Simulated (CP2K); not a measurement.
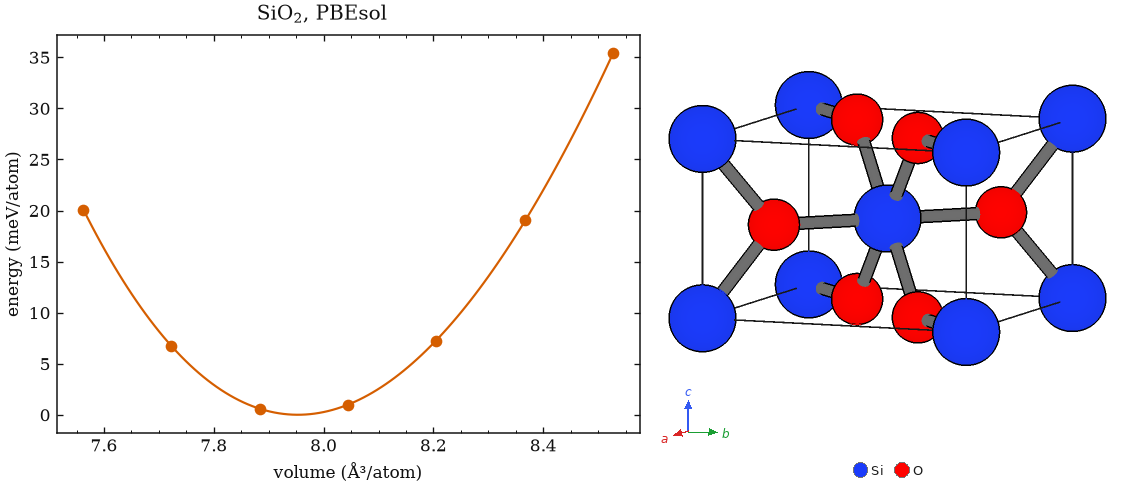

**Figure.** Energy against volume for SiO₂, space group P4_2/mnm (No. 136). The conventional cell is drawn beside the plot.

A third-order Birch–Murnaghan fit gives V0 = 7.95 Å³/atom, B0 = 308 GPa and B′ = 4.1. The energy is 20.10 meV/atom at volume 7.5618 Å³/atom and 35.40 meV/atom at 8.5271 Å³/atom; the lowest computed point is at volume 7.8836 Å³/atom (0.60 meV/atom), and no other minimum shows.

Calculation (CP2K 2026.2): DFT in Gaussian orbitals with a plane-wave density, no spin polarisation; energies at scaled volumes of the given cell, shape and fractions fixed, counted from the fit's minimum, third-order Birch-Murnaghan fit. Level: PBEsol.

- k mesh: 6×6×10
- occupations: Fermi–Dirac
- smearing width: 0.05 eV
- potentials: GTH PBE with UZH TZVP basis
- density cutoff: 8163 eV
- program settings: ngrids 4, basis sets Si TZVP-MOLOPT-PBE-GTH-q4, basis sets O TZVP-MOLOPT-PBE-GTH-q6, cutoff ry 600 Ry, rel cutoff ry 60 Ry

Cell as given: a = 4.233 Å, b = 4.233 Å, c = 2.693 Å, α = 90.00°, β = 90.00°, γ = 90.00°; 6 atoms.

Note: the atomic fractions, and in a volume scan the shape, are frozen while scaling, which makes layered, chain and framework solids too stiff.

The PBEsol equation of state behind this (6 atoms in its input) took 2.6 min on 4 threads of Arm Neoverse V2. The host was shared with other jobs.
